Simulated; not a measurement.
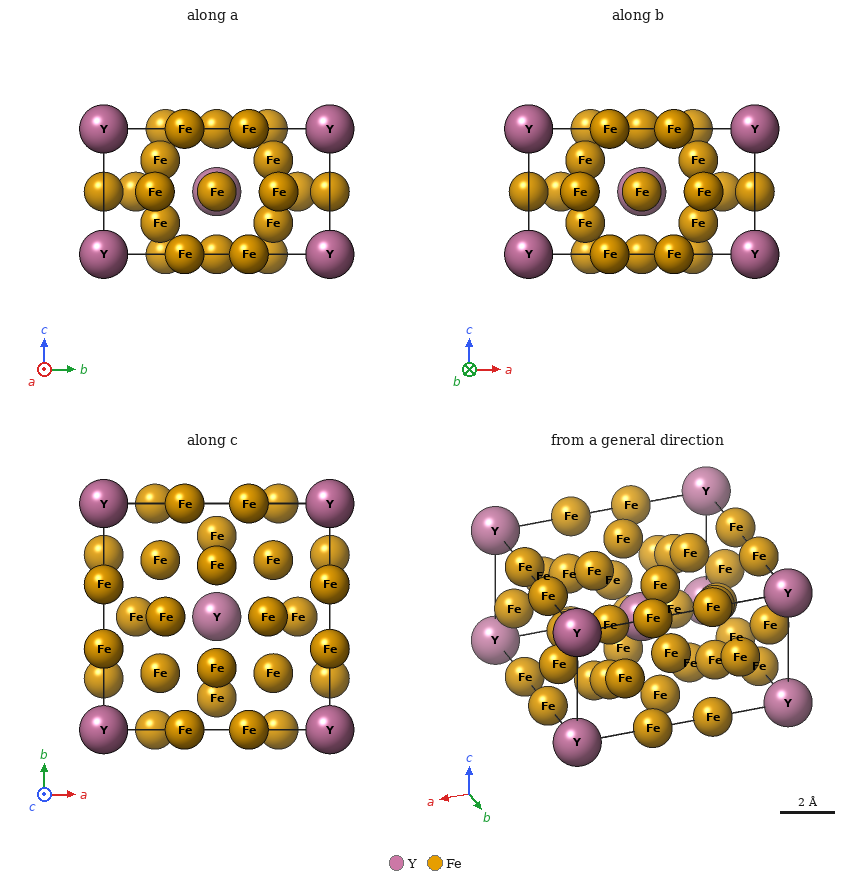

An orthographic spheres-only view of the structure, along the a axis, along the b axis, along the c axis and from a general direction. The wireframe shows the conventional unit cell.

What composition does the cell have?

YFe12. The cell holds 2 Y, 24 Fe, counting shared atoms by their share.

Which Bravais lattice does it have?

Body-centred tetragonal.

The initial geometry was a structure listed in the Materials Project. Earlier steps of the study may have refined or changed the cell and positions. It was run through an electronic-structure code as a DFT input.

Timing: the PBE single point behind this (13 atoms in its input) took 23 s of wall time on 4 threads of Intel Xeon Platinum 8488C (Sapphire Rapids), with a peak memory of 1.1 GiB. The host was shared, and the program was a development build.
